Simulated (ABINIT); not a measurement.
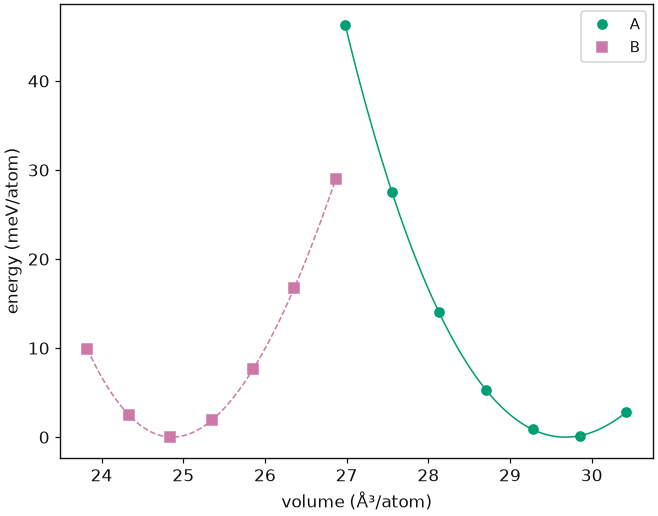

The figure compares two calculations of the energy against volume, each curve from its own zero. The first is for SnSb, space group R-3m (No. 166).

The cell holds 2 atoms.

How it was computed, with ABINIT 10.8.3: plane-wave DFT, no spin polarisation; energies at scaled volumes of the given cell, shape and fractions fixed, counted from the fit's minimum, third-order Birch-Murnaghan fit. Level: PBE.

- k mesh: 8×8×8
- occupations: Fermi–Dirac
- smearing width: 0.05 eV
- potentials: JTH PAW PBE v2.0
- wave cutoff: 598.7 eV
- program settings: ecut fine grid 1197.3 eV

In the second, Sn is replaced by As on all its sites, which gives SbAs in the same structure. The second calculation uses wave cutoff 435.3822 eV.

Which of A and B is the second calculation, and what did the change do?

Answer. B. The equilibrium volume falls from 29.68 to 24.87 Å³/atom (−16 %) and the bulk modulus rises from 50.1 to 67.0 GPa (+34 %).

For both, limits of the calculation: pressures at fixed basis lie under the slope of the energies; the atomic fractions, and in a volume scan the shape, are frozen while scaling, which makes layered, chain and framework solids too stiff.

V0 and the bulk modulus come from third-order Birch–Murnaghan fits.

Timing: of two timed runs behind this (PBE equation of state; inputs of 2 atoms), the shorter took 4.5 min of wall time and the longer 7.1 min, on one thread of Arm Neoverse V1 or Arm Neoverse V2. Launch command: `abinit run.abi > log 2>&1`. The hosts were shared with other jobs, which can slow a run.
